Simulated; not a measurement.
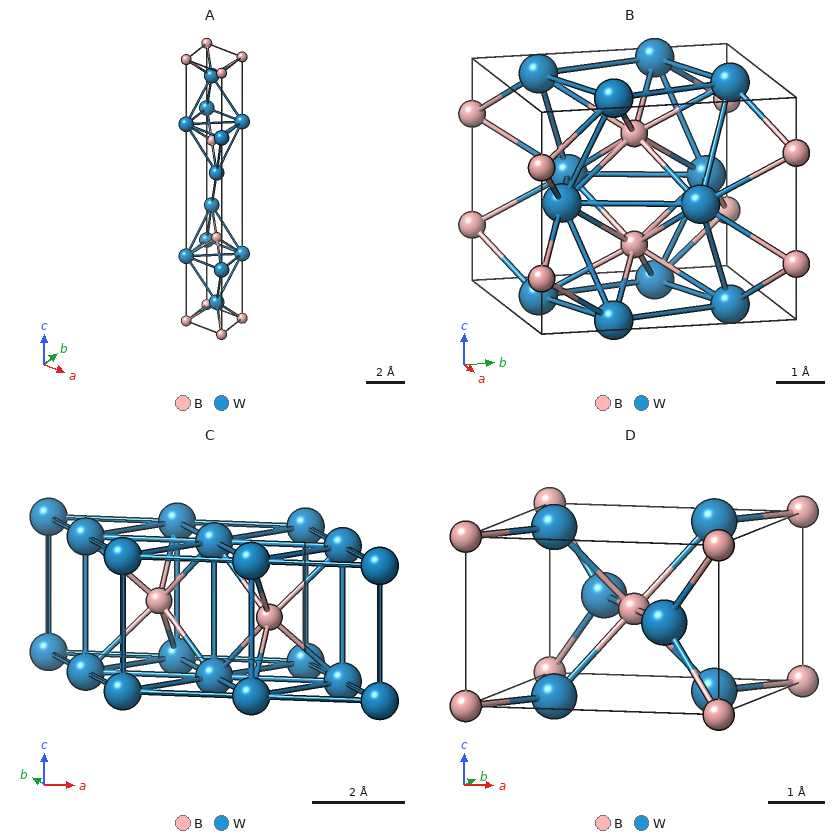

Four structures of BW₂, each relaxed to rest (conventional cells in solid outline, small ones repeated, each panel with its own scale). Method: DFT PBE, scalar-relativistic, plane waves, PAW, without spin polarisation.

Give the type and space group of each panel.

A: 9 atoms a cell on a rhombohedral (trigonal R) lattice, R-3m; B: 12 atoms a cell on a body-centred tetragonal lattice, I4/mcm; C: 6 atoms a cell on a primitive hexagonal lattice, P6/mmm; D: 6 atoms a cell on a primitive orthorhombic lattice, Pnnm.

Which of these is lowest in energy, and how far above it do the others lie?

B, then D (+146 meV/atom), A (+226 meV/atom) and C (+907 meV/atom), energies at zero smearing.

Collect the results in a table.

| panel | structure | E − E(lowest) (meV/atom) | volume (Å³/atom) | gap (eV) |
| --- | --- | --- | --- | --- |
| B | I4/mcm | 0 | 12.4 | metal |
| D | Pnnm | 146 | 13.2 | metal |
| A | R-3m | 226 | 13.1 | metal |
| C | P6/mmm | 907 | 14.3 | metal |

Some of these may be structure types tried for this composition rather than known phases, and the most stable form need not be among them. Gaps are taken on the k-mesh or band path of each run.

Run times: 4 timed runs behind this (PBE cell relaxation; inputs of 3 to 12 atoms) took 27 s to 6.9 min of wall time each, on 1 to 2 threads of Intel Xeon Platinum 8259CL (Skylake/Cascade Lake) or Intel Xeon at 2.5 GHz (Skylake/Cascade Lake), where recorded. Some hosts were shared, so the times are rough. The program was a development build.
